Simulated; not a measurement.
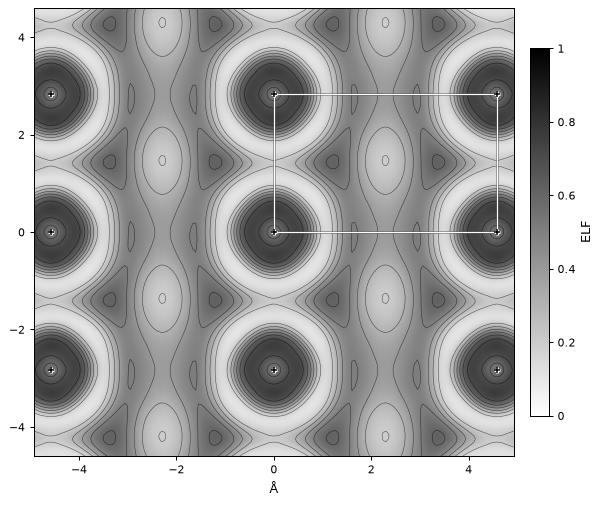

The electron localisation function on a plane through atoms (crosses mark nuclei in the plane).

Method: DFT PBE, scalar-relativistic, plane waves, PAW.

Candidates:
A. AlAs, a = 5.73 Å, b = 4.05 Å, c = 12.15 Å, α = 90.00°, β = 90.00°, γ = 90.00°. Space group F-43m; PAW files of the earlier set (soft_1).
B. AlP, a = 3.89 Å, b = 6.38 Å, c = 6.73 Å, α = 90.00°, β = 90.00°, γ = 90.00°. Space group P6₃mc; a structure from a database of computed crystals, not necessarily the ambient phase; PAW files of the earlier set (soft_1).
C. Ti, a = 4.58 Å, b = 4.58 Å, c = 2.83 Å, α = 90.00°, β = 90.00°, γ = 120.00°. Space group P-3m1; a point of a scan over the structure, not its minimum; a structure from a database of computed crystals, not necessarily the ambient phase; not relaxed (largest force 0.5 eV/Å); computed without spin polarisation; PAW files of the earlier set (soft_1).

Which candidate gave the map?

Candidate C: Ti on the (100) plane of the conventional cell, which holds Ti. Ti–Ti (2.83 Å): the ELF is about 0.20 at the midpoint (no localised pair shows between them).

Run times: 3 timed runs behind this (PBE single point; inputs of 3 to 12 atoms) took 22 to 54 s of wall time each, on 2 threads of Arm Neoverse N1. Launch command: `dft run input.yaml --threads 2 --pin off --max-ram 4096MiB --backend cpu --events-out ev --progress --plain --runs-dir out`. The hosts were shared, so the times are rough. The program was a development build.
